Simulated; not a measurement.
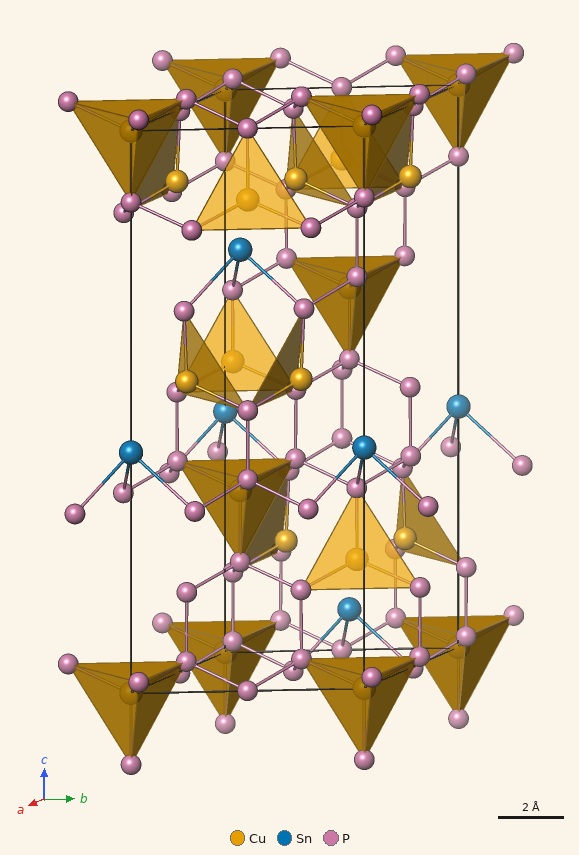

An orthographic polyhedral view of the structure, slightly off an axis. The edges of the conventional unit cell are marked. Some atoms of the next cells are drawn as well.

Cu$_{4}$SnP$_{10}$, space group R3m (No. 160), a = 7.276 Å, b = 7.276 Å, c = 17.762 Å, α = 90.00°, β = 90.00°, γ = 120.00°. The structure comes from a structure listed in the Materials Project. Earlier steps of the study may have refined or changed the cell and positions. A calculation with the program used it as input.

This one geometry was computed with an electronic-structure code (DFT, plane waves, PAW) at five levels of theory: r2SCAN, PBE, PBE with spin-orbit coupling, HSE06 and PBE0. It was relaxed beforehand with r2SCAN.

Q: Which level gives the highest pressure at this volume, and what does that say about its equilibrium volume?

A: Highest: PBE (2.2 GPa) and PBE with spin-orbit coupling (2.2 GPa), which points to the largest equilibrium volume. Lowest, with the smallest volume: r2SCAN (0.0 GPa). Levels within 0.5 GPa of each other can't be told apart.

Q: How does the band gap change with the level of theory?

A: PBE with spin-orbit coupling: a gap of 0.37 eV, indirect; PBE: a gap of 0.37 eV, indirect; r2SCAN: a gap of 0.59 eV, indirect; HSE06: a gap of 1.04 eV, indirect; PBE0: a gap of 1.68 eV, indirect.

Q: Collect the results in a table.

A:
| level | cutoff (eV) | k-mesh of the run's cell | gap (eV) | pressure (GPa) |
| --- | --- | --- | --- | --- |
| r2SCAN | 500 | 4×4×4 | 0.59 | 0.0 |
| PBE | 420 | 4×4×4 | 0.37 | 2.2 |
| PBE with spin-orbit coupling | 420 | 4×4×4 | 0.37 | 2.2 |
| HSE06 | 420 | 4×4×4 | 1.04 | 0.7 |
| PBE0 | 420 | 4×4×4 | 1.68 | 0.5 |

Gaps are taken on the k-mesh, the band path or extra points of each run.

Run times: 5 timed runs behind this (inputs of 15 atoms) needed 12 s to 3.3 min of wall time each (median 17 s), on one NVIDIA H100 GPU, with 2 threads of AMD EPYC 7R13 (Zen 3). For example: PBE band structure, 12 s; r2SCAN single point, 16 s; PBE0 single point, 3 min; HSE06 single point, 3.3 min. This isn't a like-for-like benchmark. The hosts were shared with other jobs. The program was a development build.
